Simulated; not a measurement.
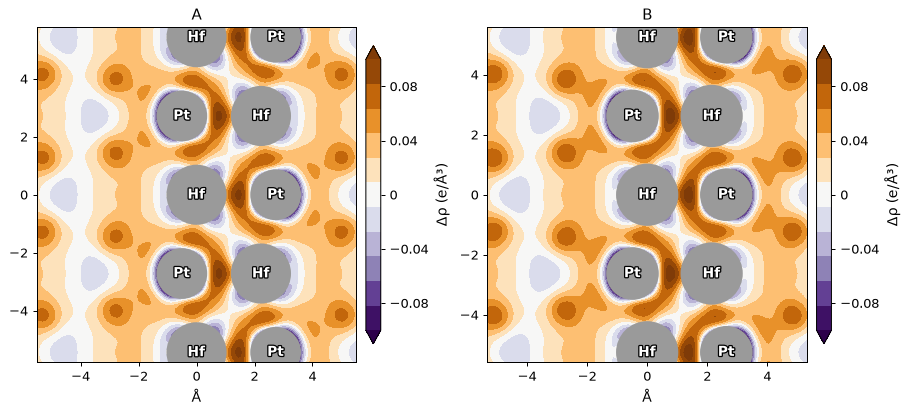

HfPt: deformation density on the (101) plane of the conventional cell at two volumes, with the same fractional coordinates and one colour scale. Grey discs cover the cores. Panel B has 90 % of the volume of panel A.

Space group Cmcm. The cell comes from a database of computed structures, not from a measurement.

Theory: DFT PBE, scalar-relativistic, plane waves, PAW.

Question: How do bonds, bonding charge and pressure respond to this change of volume?

Answer: From A to B, Hf–Pt goes from 2.73 to 2.64 Å, and Δρ at its midpoint from +0.1 to +0.11 e/Å³. The pressure is 5 GPa in A and 31 GPa in B. The rearranged charge is 0.35 e an atom in A and 0.33 e in B.

Run times: 2.2 min (base cell) and 2.1 min (scaled cell), on 1 thread of Arm Neoverse N1, with other jobs on the host.
